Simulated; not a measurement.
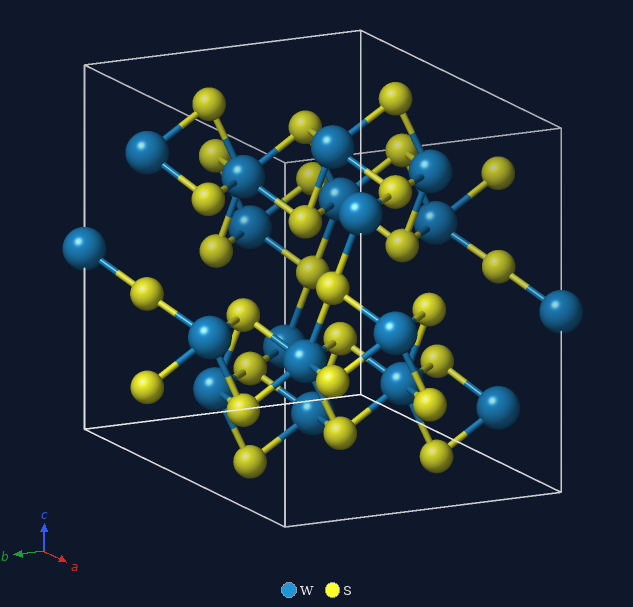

Crystal structure, ball-and-stick style, seen from a general direction. One simulation cell is framed, with atoms on its boundary repeated. Cell: a = 8.345 Å, b = 8.345 Å, c = 12.145 Å, α = 90.00°, β = 90.00°, γ = 120.00°.

Formula: W₁₅S₂₈. Within 0.01 Å the space group is P-3 (No. 147), primitive hexagonal. One cell contains 15 W, 28 S, 43 atoms in all. The coordination shell of W holds six S at about 2.4 Å. Some metal-metal contacts may not be counted. The contacts within bonding distance build W15S28 layers parallel to (001).

The structure comes from a structure listed in the Materials Project, repeated into a supercell with a point defect put in. The atoms were relaxed in a fixed cell with DFT PBE+D3(BJ), scalar-relativistic, plane waves, PAW.

Timing: a run of the PBE+D3(BJ) relaxation behind this (43 atoms in its input) took 11 min of wall time on 4 threads of Arm Neoverse N1, with a peak memory of 3.6 GiB. The host was shared, so the time is rough. The program was a development build.
